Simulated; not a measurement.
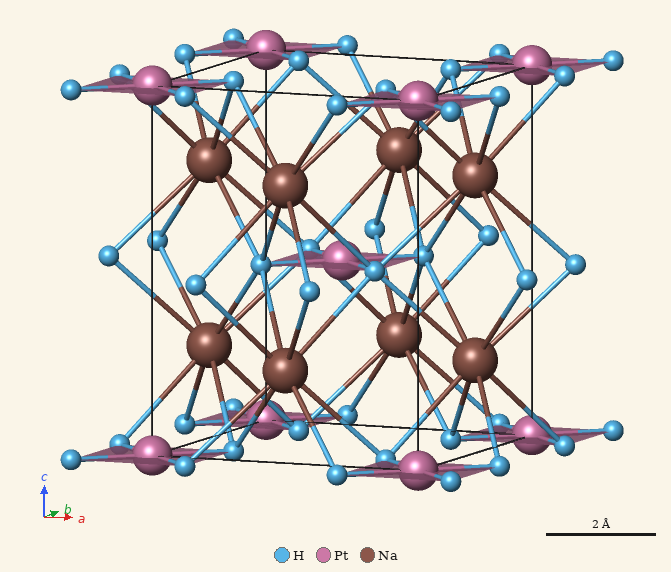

The crystal in a polyhedral representation, seen slightly off an axis. The outline marks the conventional unit cell. A few atoms beyond the faces are included. Cell: a = 5.35 Å, b = 5.35 Å, c = 6.90 Å, α = 90.00°, β = 90.00°, γ = 90.00°.

Note that this is a structure as deposited in the Crystallography Open Database, scaled to 104.4 % of the listed volume, and that it hasn't been relaxed. It was the input of a calculation with the program.

**Describe the crystal.**

Chemical formula Na$_{2}$H$_{4}$Pt. The lattice is body-centred tetragonal and the space group I4/mmm (No. 139). With Z = 2, the cell contains 4 Na, 8 H, 2 Pt. The polyhedra are PtH4 squares; they share no atoms with one another. H is coordinated by four Na and one Pt in a distorted square pyramidal arrangement (about 2.6 Å to Na, 1.6 Å to Pt). The Pt atoms are each bonded to four H in a square planar arrangement at about 1.6 Å. The Na atoms are each bonded to eight H in a distorted cubic arrangement at about 2.6 Å. The bonds build a three-dimensional framework.

All computed values are from the program, DFT, PAW plane waves, PBE. Settings: plane waves up to 420 eV, k-points about 0.24 Å⁻¹ apart, cold smearing of 0.031 eV, no spin polarisation.

**Is it conducting or gapped at this level?**

A semiconductor at this level, with a gap of 2.28 eV on the k-mesh.

**Give the Bader charge of each element.**

Na +0.85 e; H -0.34 e; Pt -0.35 e.

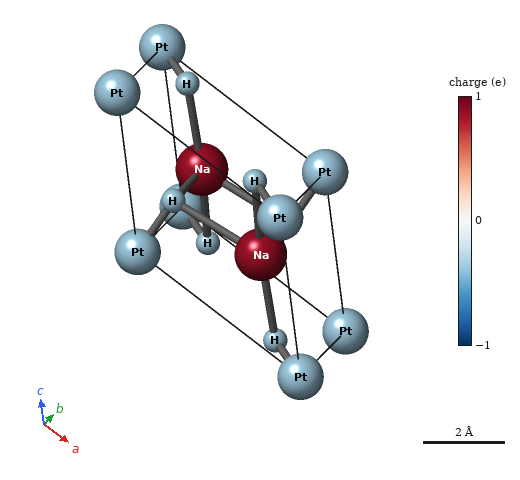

The atoms coloured by those charges. The run's cell of 7 atoms is drawn, so axes and origin can differ from the first picture.

**Can this geometry be taken as optimised?**

No. The largest force is 0.66 eV/Å, on H. The pressure is 1.1 GPa. The stress isn't hydrostatic: its largest component is 2.4 GPa in size.

Timing: the run behind this (7 atoms in its input) needed 63 s on one thread (processor not recorded). The program was a development build.
